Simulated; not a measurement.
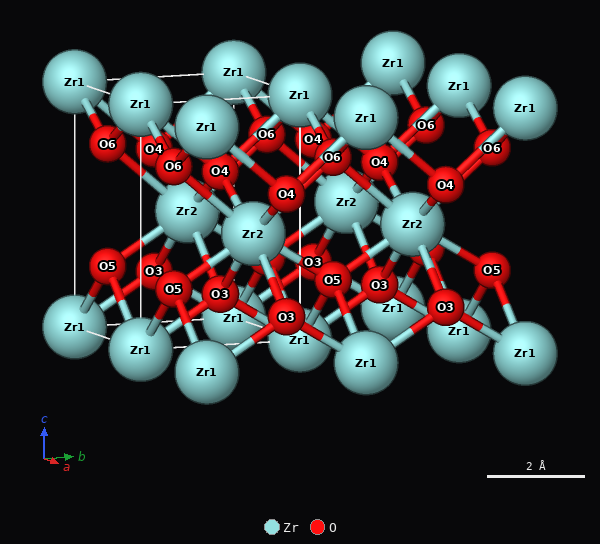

Fig. 1: The structure as given in the input (ball-and-stick view of the cell of the calculation, repeated 2 × 2 × 1, seen slightly off an axis; atoms are numbered from 1 in the order of the input). Near neighbours in the crystal (not all of them lie inside the picture): Zr has 8 O at 2.07 to 2.33 Å; O has 4 Zr at 2.07 to 2.33 Å.

Single-point calculation of ZrO2

ZrO2 (P4₂/nmc, 6 atoms in the cell), computed with DFT, PBE, plane waves, PAW, spin-polarised.

The structure derives from an entry of the Crystallography Open Database. Some settings of this run were made unusual or wrong on purpose. Figures and captions count atoms from 1; the log counts them from 0 in places.

### The input
```yaml
crystal:
  lattice:
    - [3.5652071032, 0.0, 0.0]
    - [0.0, 3.5652071032, 0.0]
    - [0.0, 0.0, 5.1223407731]
  atoms:
    - { symbol: Zr, position: [0.0, 0.0, 0.0] }
    - { symbol: Zr, position: [0.5, 0.5, 0.5] }
    - { symbol: O, position: [0.0, 0.5, 0.2072109498] }
    - { symbol: O, position: [0.0, 0.5, 0.7072109498] }
    - { symbol: O, position: [0.5, 0.0, 0.2927890502] }
    - { symbol: O, position: [0.5, 0.0, 0.7927890502] }
basis:
  ecutwfc: 420
kpoints:
  mp_grid: { grid: [6, 6, 6] }
hamiltonian:
  xc: pbe
scf:
  occupations: { method: gaussian, width: 0.02 }
  max_iter: 50
output:
  forces: true
  eigenvalues: true
  stress: true
magnetization:
  spin_polarized: true
  initial_magnetization: 40
```

Hardware: 2 threads of Arm Neoverse V1, 24 GiB of memory available, shared host.

Run as:
```bash
dft run input.yaml --threads 2 --pin off --max-ram 5120MiB --backend cpu --events-out ev --progress --plain --runs-dir out
```

### What the program printed
```
Warning: where an SCF of this run starts from atoms to list the orders of its open shells, Zr (sites 0, 1, from 0) starts with 2.00 μB on its 4d shell, in the place of the 6.67 μB that the deck gives it: its open shells can hold no more by Hund's first rule. To start from spheres of the given moment, type scf.initial_density.shell_occupations: []
Warning: where an SCF of this run starts from atoms to list the orders of its open shells, O (sites 2, 3, 4, 5, from 0) starts with 2.00 μB on its 2p shell, in the place of the 6.67 μB that the deck gives it: its open shells can hold no more by Hund's first rule. To start from spheres of the given moment, type scf.initial_density.shell_occupations: []
Engine: dft, aarch64-unknown-linux-gnu
Pseudopotentials: kind: paw
Pseudopotential: Zr, paw, valence charge 12, recommended cutoff 420 eV (normal), Zr.paw
Pseudopotential: O, paw, valence charge 6, recommended cutoff 420 eV (normal), O.paw
Functional definition: PBE
  parameter kappa = 0.804
  parameter beta = 0.06672455060314922
  exchange = pbe_x(kappa = kappa, mu = beta*pi^2/3)
  correlation = pbe_c(beta = beta)
Crystal: 6 atoms, lattice volume = 65.109 Å³
Basis set: ecut = 420 eV, 1261 PW (Γ), exchange–correlation on 48×48×72 points (8 copies of the dense FFT grid, shifted against one another)
Bands: 53, of which v1, the nominal top of the filled ones, is band 24 counted from 1 (23 counted from 0)
Symmetry: 16 space group operations
Space group: P42/nmc (ITA 137), of the structure as read, at distance tolerance 4.0e-5 Å
Magnetic group: BNS 137.507 (UNI 1167), of the structure as read, at distance tolerance 4.0e-5 Å
k-points: 40 of 216
Non-local potential: Zr, projectors of the file, l = 0: 3, l = 1: 2, l = 2: 2, l = 3: 2
Non-local potential: O, projectors of the file, l = 0: 2, l = 1: 2, l = 2: 1
PAW form: soft (Blöchl's): semilocal exchange-correlation on the pseudo side does not see the compensation charge
PAW one-centre angular grid: Zr, 590 points (default); XC on 64 Gauss nodes
PAW one-centre angular grid: O, 110 points (default); XC on 64 Gauss nodes
Initial density: superposition of atomic densities (chi_scale 0.1, normalization cell, long waves kept (reshape's long-wave potential 0.00 eV rms))
Starting moments: Σ|m| = 40 μB on 6 of 6 sites
Initial wavefunctions: pseudopotential atomic-orbital guess
Functional: x = pbe(κ = 0.804, μ = 0.2195149727645171), c = pbe(β = 0.06672455060314922)
SCF iter   1: F=—  HF=-10227.768670 eV  |F-HF|=—  |Δ(HF+E_count)|=         —  Δρ=3.98e-1 (↑2.91e-1 ↓3.98e-1)  dr2=7.18e1  dr2_m=5.79e1  M=40.000 μB ∫|m|=40.000 μB  β_m=0.30  ethr=3.10e-3  ⟨swp⟩=8.6  Hψ=20069  notcnv=0  defer=3
Mixer restart at iter 1: flushing history
preconditioner: auto → Kerker (q_TF=auto, 2.593 Å⁻¹)  [metal: Δε(μ)=0.018 eV  Ē_g=n/a eV  σ=0.020 eV  W_gap=0.45  n_scr=20 (ndim 8)  ℏωp=20.6 eV  f_vac=0.000  D(μ)=7.19/eV (n_scr^D=106)]
spin=Collinear: Kerker preconditioning applied to the charge; magnetization (m = ρ↑ − ρ↓) channel mixes plain (no charge-response kernel on spin).
SCF iter   2: F=—  HF=-10634.600246 eV  |F-HF|=—  |Δ(HF+E_count)|=         —  Δρ=2.87e-1 (↑2.28e-1 ↓2.87e-1)  dr2=4.60e0  dr2_m=3.89e1  M=0.000 μB ∫|m|=0.861 μB  β_m=0.30  ethr=3.10e-3  ⟨swp⟩=2.8  Hψ=8924  notcnv=0  defer=385
Mixer restart at iter 2: flushing history
preconditioner: auto → Resta (q_TF=auto, 2.593 Å⁻¹)  ε∞=2.3  [insulator: Δε(μ)=1.283 eV  Ē_g=26.525 eV  σ=0.020 eV  W_gap=1.00  n_scr=20 (ndim 8)  ℏωp=30.5 eV  f_vac=0.000  D(μ)=0.00/eV (n_scr^D=0)  ε∞_Penn≈2.3]
spin=Collinear: Resta preconditioning applied to the charge; magnetization (m = ρ↑ − ρ↓) channel mixes plain (no charge-response kernel on spin).
SCF iter   3: F=—  HF=-10639.075262 eV  |F-HF|=—  |Δ(HF+E_count)|=    4.48e0  Δρ=2.01e-1 (↑1.57e-1 ↓2.01e-1)  dr2=2.93e0  dr2_m=1.88e1  M=0.000 μB ∫|m|=0.603 μB  β_m=0.65  ethr=3.10e-3  ⟨swp⟩=2.2  Hψ=6727  notcnv=0  defer=385
SCF iter   4: F=—  HF=-10647.682899 eV  |F-HF|=—  |Δ(HF+E_count)|=    8.61e0  Δρ=1.21e-2 (↑1.21e-2 ↓8.33e-3)  dr2=1.48e-1  dr2_m=3.52e-3  M=0.000 μB ∫|m|=0.058 μB  β_m=0.74  ethr=3.10e-3  ⟨swp⟩=3.2  Hψ=8542  notcnv=0  defer=512
SCF iter   5: F=—  HF=-10647.700718 eV  |F-HF|=—  |Δ(HF+E_count)|=   1.78e-2  Δρ=3.63e-3 (↑3.63e-3 ↓2.26e-3)  dr2=2.55e-2  dr2_m=3.55e-4  M=0.000 μB ∫|m|=0.017 μB  β_m=0.82  ethr=3.09e-4  ⟨swp⟩=2.1  Hψ=6598  notcnv=0  defer=512
SCF iter   6: F=—  HF=-10647.703941 eV  |F-HF|=—  |Δ(HF+E_count)|=   3.22e-3  Δρ=1.18e-3 (↑6.08e-4 ↓1.18e-3)  dr2=1.48e-3  dr2_m=6.44e-5  M=0.000 μB ∫|m|=0.002 μB  β_m=0.81  ethr=5.31e-5  ⟨swp⟩=2.5  Hψ=7121  notcnv=0  defer=512
SCF iter   7: F=—  HF=-10647.705402 eV  |F-HF|=—  |Δ(HF+E_count)|=   1.46e-3  Δρ=2.80e-4 (↑2.09e-4 ↓2.80e-4)  dr2=1.64e-4  dr2_m=1.46e-6  M=0.000 μB ∫|m|=0.001 μB  β_m=0.90  ethr=3.08e-6  ⟨swp⟩=2.4  Hψ=6923  notcnv=0  defer=512
SCF iter   8: F=—  HF=-10647.705593 eV  |F-HF|=—  |Δ(HF+E_count)|=   1.91e-4  Δρ=4.21e-5 (↑4.21e-5 ↓4.01e-5)  dr2=4.63e-6  dr2_m=2.03e-8  M=0.000 μB ∫|m|=0.000 μB  β_m=0.95  ethr=3.43e-7  ⟨swp⟩=2.0  Hψ=6397  notcnv=0  defer=512
SCF iter   9: F=—  HF=-10647.705655 eV  |F-HF|=—  |Δ(HF+E_count)|=   6.22e-5  Δρ=1.14e-5 (↑1.03e-5 ↓1.14e-5)  dr2=2.79e-7  dr2_m=7.43e-10  M=0.000 μB ∫|m|=0.000 μB  β_m=0.98  ethr=9.65e-9  ⟨swp⟩=2.0  Hψ=5287  notcnv=0  defer=512
SCF iter  10: F=—  HF=-10647.705656 eV  |F-HF|=—  |Δ(HF+E_count)|=   1.79e-7  Δρ=1.83e-6 (↑1.83e-6 ↓1.44e-6)  dr2=6.60e-9  dr2_m=6.86e-11  M=0.000 μB ∫|m|=0.000 μB  β_m=0.97  ethr=5.80e-10  ⟨swp⟩=2.0  Hψ=5489  notcnv=0  defer=512
SCF iter  11: F=-10647.705656 eV  HF=-10647.705656 eV  |F-HF|=3.13e-10  |Δ(HF+E_count)|=   3.18e-9  Δρ=4.78e-7 (↑4.78e-7 ↓3.63e-7)  dr2=4.39e-10  dr2_m=3.58e-12  M=0.000 μB ∫|m|=0.000 μB  ethr=1.38e-11  ⟨swp⟩=7.7  Hψ=15206  notcnv=0
SCF 1 converged in 11 iterations: F = -10647.705656 eV  dr2 = 4.39e-10
  greatest PAW one-centre occupation: 0.995 electrons in one spin orbital (limit 2), on the Zr atom at site 1 (counted from 0), in its partial waves of l = 0
```

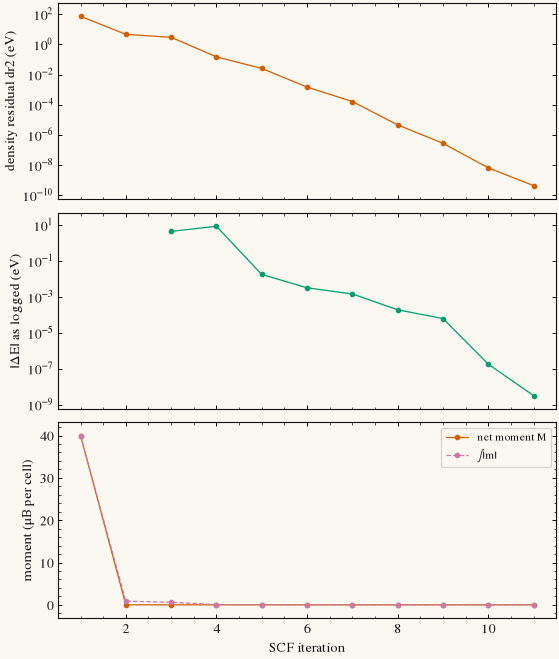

Fig. 2: Convergence of the self-consistent field: density residual dr2, size of the energy change and magnetic moment against the SCF iteration. The residual falls at every step. The net moment goes from 40.0 to 0.0 μB per cell, and ∫|m| falls to zero.

```
WARN: the starting moments were not kept: the SCF closed with an absolute magnetisation of 2.0e-6 μB, where they sum to 40 μB in size (6 sites). That is at most 0.1 of that sum. Measured as dr2_m measures the in/out step, that magnetisation stands 6.8e-13 eV from none, at or under the dr2_threshold of 1.0e-7 eV: it is no larger than a step whose dr2_m would equal this threshold. The system may hold no moment; this SCF shows only that its start led to no more than that. To try another start: raise the starting moments (crystal.atoms[].spin, magnetization.per_species, magnetization.initial_magnetization, or on a non-collinear deck that types none of these the spinor_matrix: blocks that start its atoms; where the total moment is fixed, keep their sum and leave initial_magnetization as it is; typed ones take the place of any that the run laid by itself, positive ones on a crystal's lanthanoids without a Hubbard term where scf.initial_density.shell_occupations: [] is typed) or, if the notice of its spin-set hold's release reads "site moments contracting" or "site moments show no strong build", lengthen the hold (scf.mixing.spin_hold: { on: { confirm: 4 } }). Each may lead to a state that holds a moment. A second SCF, from the converged charge density, with the starting moments and any scf.initial_density.shell_occupations laid on it anew, would have followed, and was not run: the deck does not ask for one (magnetization.retry_lost_moments is false, the default). To let it run, set magnetization.retry_lost_moments: true and run the deck again, where that key's refused combinations let it; where memory then withholds it, that run's warning says so.
SCF converged after 11 iterations
Magnetization: 0.0000 μB (24.0000 up, 24.0000 down)
Absolute magnetization: 0.0000 μB (∫|ρ↑−ρ↓|, with the PAW one-centre terms)
Spin contamination: 0.0000 ħ² per cell (⟨S²⟩ above its minimum at these occupations)
Per-site moments (μB) at R_I (Å): [(-7.378931403886698e-8, 0.8558014339298525), (-7.378931409483815e-8, 0.8558014339298525), (2.439602230184176e-7, 0.8558014339298525), (2.4396022298645937e-7, 0.8558014339298525), (2.439602229387799e-7, 0.8558014339298525), (2.439602229408948e-7, 0.8558014339298525)]
Free energy (F): -10647.705656 eV
Harris-Foulkes:  -10647.705656 eV  (|F-HF|=3.13e-10)
Internal energy: -10647.705656 eV  (E = F + TS)
E sigma→0 (E₀):  -10647.705656 eV
Fermi energy:    13.823856 eV
--- Per-component energies (eV) ---
  E_band       = -114.275530
  E_kinetic    = 1381.298805
  E_local      = -2280.327148  (includes V_loc(G=0)·N_el)
  E_nonlocal   = 343.048547
  E_hartree    = 755.052263
  E_xc         = -625.398408
  E_vxc        = -767.667828  (∫ρ·V_xc dr)
  E_paw        = -6538.423251  (= ΣΔE_a)
  E_vpaw       = -300.742924  (= ΣTr[D̂ρ^β])
  E_aug_tail   = 0.010062  (compensation charges beyond the density's cutoff)
  E_ewald      = -3682.966526
  E_smearing   = -0.000000  (= −TS)
  E_closure    = -0.000000  (closes the sum)
  Σ components = -10647.705656   (vs F -10647.705656, Δ=0.00e0)
--- Forces (eV/Å), atoms counted from 1 ---
  atom   1  Zr    -0.00000000     0.00000000     0.00000000
  atom   2  Zr     0.00000000     0.00000000    -0.00000000
  atom   3  O      0.00000000     0.00000000     0.00127565
  atom   4  O     -0.00000000     0.00000000     0.00127565
  atom   5  O     -0.00000000     0.00000000    -0.00127565
  atom   6  O      0.00000000     0.00000000    -0.00127565
  max |Σ_I F_I| component: 6.94e-18 eV/Å
--- Stress (GPa, compression-positive) ---
       11.641778       0.000000      -0.000000
        0.000000      11.641778       0.000000
       -0.000000       0.000000      11.710603
  P = ⅓ Tr σ = 11.6647 GPa (116.647 kbar)
--- Band table (eV; the first three rows and the last of 80) ---
  k-point 0 ↑: bands = ["-35.5391", "-35.4740", "-14.1988", "-13.5818", "-13.5818", "-13.4289", "-13.4047", "-13.4047", "-5.9477", "-4.6636", "-3.8554", "-3.5820", "6.5723", "6.9540", "7.0766", "7.0766", "9.2530", "9.2530", "10.5271", "10.5271", "11.3413", "11.6644", "11.6644", "11.6685", "15.8536", "16.3811", "16.8457", "17.1839", "18.5597", "18.9469", "19.9864", "19.9864", "21.8280", "21.8280", "22.1137", "25.8235", "25.9335", "26.8306", "27.3098", "27.3098", "28.9324", "29.4013", "29.4013", "29.6002", "34.5219", "34.6509", "36.3291", "36.6147", "37.4550", "37.4550", "38.2690", "38.2690", "38.8623"]
  k-point 1 ↑: bands = ["-35.5348", "-35.4783", "-14.1543", "-13.5702", "-13.5702", "-13.4893", "-13.4168", "-13.4168", "-5.8141", "-4.6004", "-4.0142", "-3.6613", "6.8173", "7.1605", "7.1605", "7.2225", "8.9252", "8.9252", "10.8024", "10.8024", "10.8411", "11.2623", "11.6880", "11.6880", "15.9284", "16.4920", "16.9122", "17.0759", "18.9369", "19.3233", "20.0273", "20.0273", "21.6138", "21.6138", "21.9726", "23.8859", "26.7140", "27.5216", "27.5216", "27.8754", "28.9444", "29.3186", "29.3186", "29.9385", "34.3099", "35.4998", "35.7611", "36.4144", "37.3184", "37.3184", "37.8467", "37.8467", "38.5845"]
  k-point 2 ↑: bands = ["-35.5229", "-35.4903", "-14.0283", "-13.6464", "-13.5383", "-13.5383", "-13.4494", "-13.4494", "-5.4490", "-4.4213", "-4.4211", "-3.8788", "7.4086", "7.4086", "7.5097", "7.9695", "8.3543", "8.3543", "9.7419", "10.2485", "11.1900", "11.1900", "11.7340", "11.7340", "16.1411", "16.7581", "16.7985", "17.0288", "19.7437", "20.1809", "20.1860", "20.1860", "21.1242", "21.1242", "21.5162", "22.2595", "26.7089", "27.8629", "28.0264", "28.0264", "29.0536", "29.0536", "30.6568", "30.8968", "33.9005", "34.0641", "36.3979", "36.7525", "36.7525", "37.5829", "37.6697", "37.6697", "37.8649"]
  k-point 39 ↓: bands = ["-35.4682", "-35.4682", "-13.9715", "-13.9715", "-13.9715", "-13.9715", "-13.5957", "-13.5957", "-4.0807", "-4.0807", "-4.0807", "-4.0807", "7.4302", "7.4302", "7.7192", "7.7192", "9.9108", "9.9108", "9.9108", "9.9108", "10.4471", "10.4471", "11.7941", "11.7941", "17.0829", "17.0829", "17.3901", "17.3901", "18.5812", "18.5812", "18.5812", "18.5812", "20.1789", "20.1789", "24.9512", "24.9512", "28.4505", "28.4505", "28.4521", "28.4521", "28.4521", "28.4521", "32.2556", "32.2556", "32.2556", "32.2556", "32.9895", "32.9895", "35.0964", "35.0964", "37.7699", "37.7699", "37.7699"]
```

### Outcome

```tsv
quantity	value
outcome	converged
space group (tolerance 0.01 Å)	P4₂/nmc (137)
electrons treated	48
free energy	−10647.7057 eV
Fermi energy	13.824 eV
gap on the k-point mesh	4.06 eV
net moment of the cell	0.00 μB
integrated absolute moment	0.00 μB
pressure	11.66 GPa
largest force (length of the vector)	0.001 eV/Å
wall time	10 s (CPU time 20 s)
peak memory	0.47 GiB
```

A setting was made wrong on purpose: an impossible spin (`magnetization`). The run converged; whether the setting changed the result can't be told without a sound run beside it. The program warns: some starting moments were not kept.
